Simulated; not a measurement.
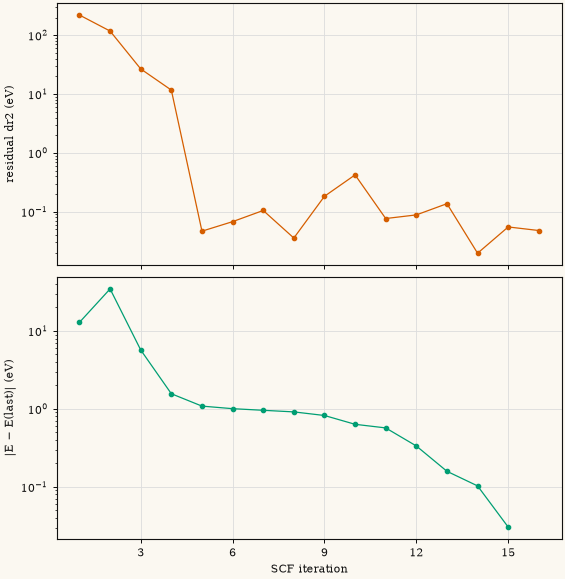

The plot shows the SCF iterations of a calculation: density residual dr2, distance of the Harris–Foulkes energy from its last value. dr2 is the charge part; the magnetisation has a residual of its own.

TiCl₃ (8 atoms in the cell), run with an electronic-structure code.

```
crystal:
  lattice:
    - [5.9135243494, 0.0, 0.0]
    - [-2.9567621747, 5.1212623125, 0.0]
    - [0.0, 0.0, 5.7852086094]
  atoms:
    - { symbol: Ti, position: [0.6666666667, 0.3333333333, 0.0], spin: 0.83 }
    - { symbol: Ti, position: [0.3333333333, 0.6666666667, 0.0], spin: 0.83 }
    - { symbol: Cl, position: [0.6609111297, 0.6609111297, 0.7575035329] }
    - { symbol: Cl, position: [0.3390888703, 0.3390888703, 0.2424964671] }
    - { symbol: Cl, position: [0.0, 0.3390888703, 0.7575035329] }
    - { symbol: Cl, position: [0.3390888703, 0.0, 0.7575035329] }
    - { symbol: Cl, position: [0.6609111297, 0.0, 0.2424964671] }
    - { symbol: Cl, position: [0.0, 0.6609111297, 0.2424964671] }
  symmetry: { detect: false }
basis:
  ecutwfc: 420
kpoints:
  mp_grid: { grid: [6, 6, 6] }
hamiltonian:
  xc: pbe
  dispersion: d3bj
  hubbard: { sites: [{ species: Ti, l: d, u_eff: 3.0 }], double_counting: amf }
scf:
  occupations: { method: gaussian, width: 0.1 }
  mixing: { preconditioner: resta }
output:
  forces: true
  eigenvalues: true
  stress: true
magnetization:
  spin_polarized: true
```

Command:
```bash
dft run input.yaml --threads 2 --pin off --max-ram 5120MiB --backend cpu --events-out ev --progress --plain --runs-dir out
```

### Was self-consistency reached?

It was still iterating, at step 16, when the time limit ended it. The residual wanders between about 0.02 and 0.4 over the last 7 steps, with no lasting fall.

Time and hardware: the run behind this (8 atoms in its input) was stopped at its time limit after 2.6 min of wall time on 2 threads of Intel Xeon at 2.7 GHz, with a peak memory of 1.5 GiB. The host was shared, so the time is rough. The program was a development build.
